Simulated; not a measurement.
Structure data:

```cif
data_structure
_symmetry_space_group_name_H-M 'P 1'
_symmetry_Int_Tables_number 1
_cell_length_a 5.7629
_cell_length_b 5.7629
_cell_length_c 5.7629
_cell_angle_alpha 90.000
_cell_angle_beta 90.000
_cell_angle_gamma 90.000
_cell_volume 191.39
loop_
_atom_site_label
_atom_site_type_symbol
_atom_site_fract_x
_atom_site_fract_y
_atom_site_fract_z
_atom_site_occupancy
In1 In 0.00000 0.00000 0.00000 1
P1 P 0.50000 0.00000 0.00000 1
In2 In 0.00000 0.50000 0.50000 1
P2 P 0.50000 0.50000 0.50000 1
In3 In 0.50000 0.00000 0.50000 1
P3 P 0.00000 0.00000 0.50000 1
In4 In 0.50000 0.50000 0.00000 1
P4 P 0.00000 0.50000 0.00000 1
```

Summarise the structure in words.

Answer. The stoichiometry is InP. It belongs to space group Fm-3m (No. 225) and has a face-centred cubic lattice. This arrangement goes by the name rock salt (NaCl type). One cell contains 4 In, 4 P, 8 atoms in all. Each In atom has six P in an octahedral arrangement at 2.88 Å around it. The coordination shell of P holds six In in an octahedral arrangement at 2.88 Å. The bonds build a three-dimensional framework.

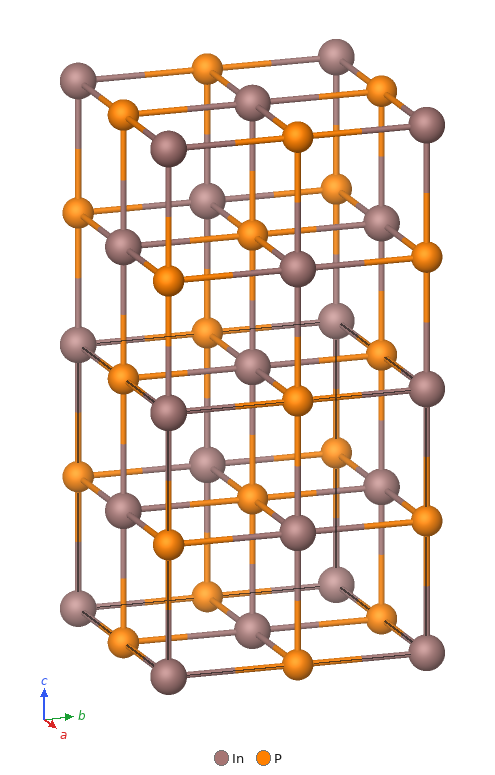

The figure gives a ball-and-stick picture of the atoms, viewed slightly off an axis. The solid box is one conventional unit cell, and 1×1×2 cells are shown.

Provenance: a structure as deposited in the Crystallography Open Database. The cell was then strained or its atoms displaced on purpose. An electronic-structure calculation with the program was run on it.

At this level of theory the cell isn't at rest (stretched, at -7 GPa), so its distances can differ from those at equilibrium, the more so the softer the solid.

The PBE single point behind this (2 atoms in its input) took 7.2 s of wall time on one thread (processor not recorded). Launch command: `dft run input.yaml --threads 1 --pin off --max-ram 1331MiB --backend cpu --events-out ev --progress --plain --runs-dir out`. The program was a development build.
